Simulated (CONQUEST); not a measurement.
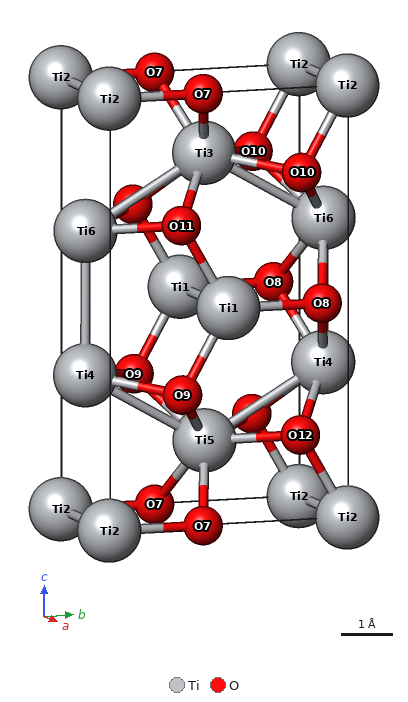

**Figure 1.** The structure as given in the input (ball-and-stick view of the cell of the calculation, seen slightly off an axis; atoms are numbered from 1 in the order of the input).

Run report: TiO, density-of-states run

The run: density-of-states run of TiO (12 atoms in the cell). Method and program: Kohn-Sham DFT of a periodic cell, LDA, PseudoDojo NC LDA, no spin polarisation (CONQUEST 1.3).

The structure derives from a Materials Project entry. It belongs to a series of runs on one base structure; here: atoms moved at random by about 0.02 A.

Input file:
```
IO.Title TiO
IO.Coordinates coords.dat
IO.FractionalAtomicCoords F
IO.Iprint 2
IO.Iprint_init 1
General.NumberOfSpecies 2
General.PseudopotentialType hamann
AtomMove.TypeOfRun static
AtomMove.FullStress T
Grid.GridCutoff 150
DM.SolutionMethod diagon
Diag.MPMesh T
Diag.GammaCentred T
Diag.MPMeshX 7
Diag.MPMeshY 4
Diag.MPMeshZ 3
Diag.kT 0.00183747
minE.SCTolerance 1e-6
SC.MaxIters 100
IO.AtomChargeOutput T
IO.writeDOS T
IO.write_proj_DOS T
%block ChemicalSpeciesLabel
1 47.880 Ti
2 16.000 O
%endblock
```

Run on 1 thread of Intel Xeon (Granite Rapids), 16 GiB of memory available, shared host.

Command:
```bash
Conquest, then PostProcessCQ with the Process lines added to Conquest_input
```

Log:
```
Simulation cell dimensions:     5.4298 a0 x     9.4280 a0 x    16.3298 a0

      Atomic coordinates (a0)
         Atom         X         Y         Z  Species
            1    0.0085    4.6795    8.1468        1
            2    0.0085    9.3935   16.3117        1
            3    2.7146    4.6902   13.6126        1
            4    2.7146    9.4042    5.4477        1
            5    2.7160    4.7013    2.7400        1
            6    2.7160    9.4153   10.9049        1
            7    5.4291    3.6850   16.3012        2
            8    5.4291    8.3990    8.1363        2
            9    0.0005    2.8712    4.9520        2
           10    0.0005    7.5852   13.1169        2
           11    0.0003    2.8246   11.3607        2
           12    0.0003    7.5386    3.1958        2

         Monkhorst-Pack mesh:   7 x   4 x   3 gamma-centred
        This calculation includes non-local pseudopotentials,
         with a maximum core radius of      8.12936695

    Job title: TiO
    Job to be run: static calculation

    Ground state search:
      Support functions represented with PAO basis
      1:1 PAO to SF mapping
      Non-spin-polarised electrons
      Solving for the K matrix using diagonalisation
      Using Fermi-Dirac smearing

    Integration grid size:     32 x   60 x   96

    Integration grid spacing:  0.170 a0 x 0.157 a0 x 0.170 a0

    Number of species:  2
    --------------------------------------------------------
    |   #  mass (au)  Charge (e)  SF Rad (a0)  NSF  Label  |
    --------------------------------------------------------
    |   1     47.880      12.000        8.335   16  Ti     |
    |   2     16.000       6.000        5.103    8  O      |
    --------------------------------------------------------
          SCF tolerance:                 0.00000100
          SCF iterations:               100

    LibXC version:  6. 2. 2
    Using the LDA functional Slater exchange
    Using the LDA functional Perdew & Wang

           radial cut-off to be used is taken to be max PAO cut-off radius for this species:    8.129367

           greatest ang. mom. for making density from PAOs:  2

           radial cut-off to be used is taken to be max PAO cut-off radius for this species:    4.856058

           greatest ang. mom. for making density from PAOs:  1
    Minimum blocs/proc is     2880. Maximum blocs/proc is     2880
    set_atom_dens: In set_atomic_density, electrons :     108.000000000000
 matrix_size & matrix_size_padH =          144         144

    Screened ion int: energy:    -350.809674050445 Ha

    new_SC_potl: Starting.  Tolerance:  0.10000E-05

    PulayMixSC: Starting Pulay mixing, A_up =  0.500 A_dn =  0.500
    PulayMixSC: Spin non-polarised calculation.
          Harris-Foulkes Energy            :      -455.971875789055673 Ha
          GroundState Energy (E-(1/2)TS)   :      -455.972100191605534 Ha
          Free Energy (E-TS)               :      -455.972324594155396 Ha
          DFT Total Energy                 :      -455.188944260653727 Ha
          Total number of electrons        :       108.000000000000625
    PulayMixSC: Pulay iteration     1 residual:              0.39715E-02
          Harris-Foulkes Energy            :      -455.941866742912680 Ha
          GroundState Energy (E-(1/2)TS)   :      -455.942540966381216 Ha
          Free Energy (E-TS)               :      -455.943215189849695 Ha
          DFT Total Energy                 :      -454.786363410064439 Ha
          Total number of electrons        :       108.000014065902334
    PulayMixSC: Pulay iteration     2 residual:              0.45233E-02
          Harris-Foulkes Energy            :      -455.838177885877030 Ha
          GroundState Energy (E-(1/2)TS)   :      -455.838726786989071 Ha
          Free Energy (E-TS)               :      -455.839275688101168 Ha
          DFT Total Energy                 :      -454.805911315421099 Ha
          Total number of electrons        :       108.000016605136480
    PulayMixSC: Pulay iteration     3 residual:              0.30030E-02
          Harris-Foulkes Energy            :      -455.754616876584123 Ha
          GroundState Energy (E-(1/2)TS)   :      -455.755079569947952 Ha
          Free Energy (E-TS)               :      -455.755542263311781 Ha
          DFT Total Energy                 :      -455.670488401392845 Ha
          Total number of electrons        :       108.000017704734319
    PulayMixSC: Pulay iteration     4 residual:              0.10411E-02
          Harris-Foulkes Energy            :      -455.748177878090360 Ha
          GroundState Energy (E-(1/2)TS)   :      -455.748557783605861 Ha
          Free Energy (E-TS)               :      -455.748937689121362 Ha
          DFT Total Energy                 :      -455.721425128965848 Ha
          Total number of electrons        :       108.000028463499092
    PulayMixSC: Pulay iteration     5 residual:              0.57807E-03
          Harris-Foulkes Energy            :      -455.747138169542040 Ha
          GroundState Energy (E-(1/2)TS)   :      -455.747517765864757 Ha
          Free Energy (E-TS)               :      -455.747897362187416 Ha
          DFT Total Energy                 :      -455.723484698380446 Ha
          Total number of electrons        :       108.000028489685732
    PulayMixSC: Pulay iteration     6 residual:              0.50767E-03
          Harris-Foulkes Energy            :      -455.744597531003478 Ha
          GroundState Energy (E-(1/2)TS)   :      -455.744967042286021 Ha
          Free Energy (E-TS)               :      -455.745336553568563 Ha
          DFT Total Energy                 :      -455.743997979925950 Ha
          Total number of electrons        :       108.000028071742705
    PulayMixSC: Pulay iteration     7 residual:              0.81632E-04
          Harris-Foulkes Energy            :      -455.744555073350227 Ha
          GroundState Energy (E-(1/2)TS)   :      -455.744920480704309 Ha
          Free Energy (E-TS)               :      -455.745285888058447 Ha
          DFT Total Energy                 :      -455.744435365306970 Ha
          Total number of electrons        :       108.000027550517004
    PulayMixSC: Pulay iteration     8 residual:              0.40802E-04
          Harris-Foulkes Energy            :      -455.744571526901780 Ha
          GroundState Energy (E-(1/2)TS)   :      -455.744930690813646 Ha
          Free Energy (E-TS)               :      -455.745289854725513 Ha
          DFT Total Energy                 :      -455.744372164793447 Ha
          Total number of electrons        :       108.000028046010584
    PulayMixSC: Pulay iteration     9 residual:              0.44244E-04
          Harris-Foulkes Energy            :      -455.744540358755216 Ha
          GroundState Energy (E-(1/2)TS)   :      -455.744904867202422 Ha
          Free Energy (E-TS)               :      -455.745269375649627 Ha
          DFT Total Energy                 :      -455.744521120907109 Ha
          Total number of electrons        :       108.000027924108679
    PulayMixSC: Pulay iteration    10 residual:              0.14228E-04
          Harris-Foulkes Energy            :      -455.744542548285892 Ha
          GroundState Energy (E-(1/2)TS)   :      -455.744905547519863 Ha
          Free Energy (E-TS)               :      -455.745268546753891 Ha
          DFT Total Energy                 :      -455.744535607940861 Ha
          Total number of electrons        :       108.000026529427601
    PulayMixSC: Pulay iteration    11 residual:              0.83050E-05
          Harris-Foulkes Energy            :      -455.744541784893556 Ha
          GroundState Energy (E-(1/2)TS)   :      -455.744904961034933 Ha
          Free Energy (E-TS)               :      -455.745268137176254 Ha
          DFT Total Energy                 :      -455.744540109311970 Ha
          Total number of electrons        :       108.000026741394962
    PulayMixSC: Pulay iteration    12 residual:              0.40791E-05
          Harris-Foulkes Energy            :      -455.744540666062562 Ha
          GroundState Energy (E-(1/2)TS)   :      -455.744903997785457 Ha
          Free Energy (E-TS)               :      -455.745267329508351 Ha
          DFT Total Energy                 :      -455.744540531787038 Ha
          Total number of electrons        :       108.000027387725837
    PulayMixSC: Pulay iteration    13 residual:              0.14487E-05
          Harris-Foulkes Energy            :      -455.744541280436692 Ha
          GroundState Energy (E-(1/2)TS)   :      -455.744904658255905 Ha
          Free Energy (E-TS)               :      -455.745268036075174 Ha
          DFT Total Energy                 :      -455.744541270219543 Ha
          Total number of electrons        :       108.000026932221360
    PulayMixSC: Pulay iteration    14 residual:              0.43398E-06
    PulayMixSC: Reached SCF tolerance of  0.43398E-06 after     14 iterations
      | Number of electrons      =       108.000027
      |* band energy as 2Tr[K.H] =      -114.956673829829725 Ha
      |  screened ion-ion energy =      -350.809674050444755 Ha
      |  Ha correction           =         0.346205710831105 Ha
      |  XC correction           =         9.675618930575030 Ha
      | GS Energy as E-(1/2)TS   =      -455.744904658255905 Ha
      | Free Energy as E-TS      =      -455.745268036075174 Ha
      |* Harris-Foulkes energy   =      -455.744541280436692 Ha
      |* DFT total energy        =      -455.744541270219543 Ha
      |  estimated accuracy      =        -0.000000010217150 Ha
    get_E_and_F: Change in energy during last step of electronic optimisation: -0.61437E-06

    BIBLIOGRAPHY: Please consider citing the following references in the conquest.bib file

    CONQUEST:         Bowler2002pt, Miyazaki2004, Nakata2020
    Basis:            Bowler2019
    DM:               Bowler:2006xr
    Pseudopotentials: Hamann2013, Bowler2019
    XC references from LibXC:
      P. A. M. Dirac.,  Math. Proc. Cambridge Philos. Soc. 26, 376 (1930)
```

File coords.dat:
```
    5.4297754718     0.0000000000     0.0000000000
    0.0000000000     9.4280095008     0.0000000000
    0.0000000000     0.0000000000    16.3297914705
12
  0.0085084582   4.6795170916   8.1468349859 1 T T T
  0.0085084582   9.3935218420  16.3117307212 1 T T T
  2.7146379662   4.6902367384  13.6126448082 1 T T T
  2.7146379662   9.4042414888   5.4477490729 1 T T T
  2.7159845505   4.7013099356   2.7399838757 1 T T T
  2.7159845505   9.4153146860  10.9048796110 1 T T T
  5.4290913201   3.6849516554  16.3012225003 2 T T T
  5.4290913201   8.3989564058   8.1363267651 2 T T T
  0.0004669607   2.8711777293   4.9520255932 2 T T T
  0.0004669607   7.5851824797  13.1169213285 2 T T T
  0.0003257865   2.8246410744  11.3606685856 2 T T T
  0.0003257865   7.5386458248   3.1957728504 2 T T T
```

File PostProcessCQ.log:
```
CONQUEST charge density conversion and STM image simulation

D. R. Bowler (UCL) and A. Nakata (NIMS)

  Creating projected density of states (pDOS); also generating DOS

  Calculating density of states (DOS)
    Reading k-points from eigenvalues file, not setting from input file
    Fermi level:     -0.23067 Ha   (=    -6.277 eV)
  Reading bands between   -0.100E+13Ha and    0.100E+13Ha
  Bands     1 to   144 were written out by CONQUEST
  DOS lower limit set by user:     -0.83070 Ha
  DOS upper limit set by user:      0.16930 Ha
  Sigma set by user:     0.002000 Ha
  Dividing DOS into   301 bins of width     0.003387 Ha
 iDOS_low is    29.999999988000283
  DOS between      -0.839 Ha and Ef integrates to       48.001 electrons
  DOS between      -0.839 Ha and       0.177 Ha integrates to      110.309 electrons

  Calculating projected density of states (DOS)
    Resolving in l
    Producing pDOS for all atoms in cell
  Opening block file: hilbert_make_blk.dat
  Original run on        1 processors
  Results of integrating pDOS between      -0.839 and       0.177 Ha (electrons per atom).
       Atom       Total        l=0        l=1        l=2
          1       3.117      0.410      0.041      2.666
          2       3.117      0.410      0.041      2.666
          3       2.972      0.260      0.042      2.670
          4       2.972      0.260      0.042      2.670
          5       2.966      0.259      0.043      2.664
          6       2.966      0.259      0.043      2.664
          7       4.982      0.009      4.973      0.000
          8       4.982      0.009      4.973      0.000
          9       4.981      0.008      4.973      0.000
         10       4.981      0.008      4.973      0.000
         11       4.983      0.009      4.974      0.000
         12       4.983      0.009      4.974      0.000
  Integrated pDOS:      48.001 electrons
```

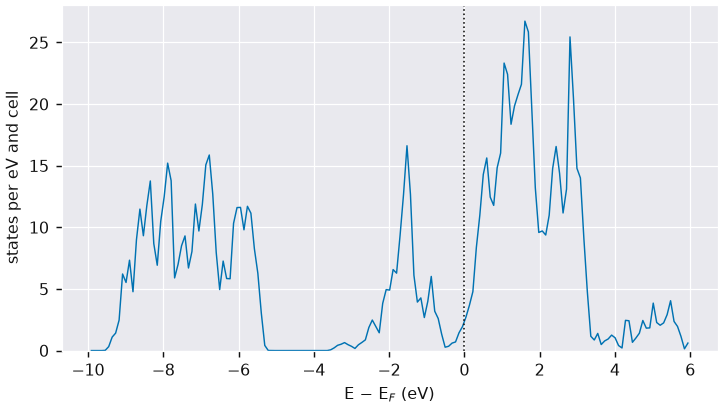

**Figure 2.** Density of states from the levels on the mesh of the run, whose fine structure reflects that mesh, with energies from the Fermi level of the run. At the top of the window the curve may fall because the computed bands end.

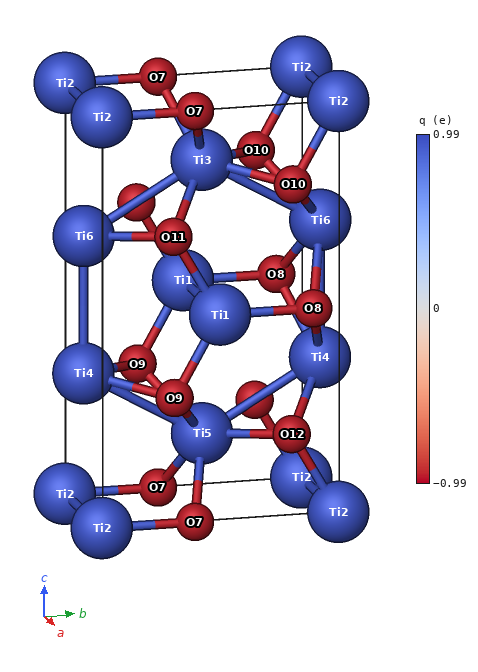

**Figure 3.** Mulliken charges, as the colour of each atom (ball-and-stick view of the cell of the calculation, seen slightly off an axis; atoms are numbered from 1 in the order of the input). By element: Ti +0.92 to +0.94 and O −0.93 e.

Key numbers:

```csv
quantity,value
outcome,converged
space group (tolerance 0.01 Å),Pm (6)
electrons treated,108
free energy,−12401.4605 eV
Fermi energy of the self-consistent step,−6.277 eV
gap on the k-point mesh,none (metallic)
wall time,3.1 min
peak memory,1.7 GiB
```

Notes:

Points of doubt noted for this run: small atomic basis.
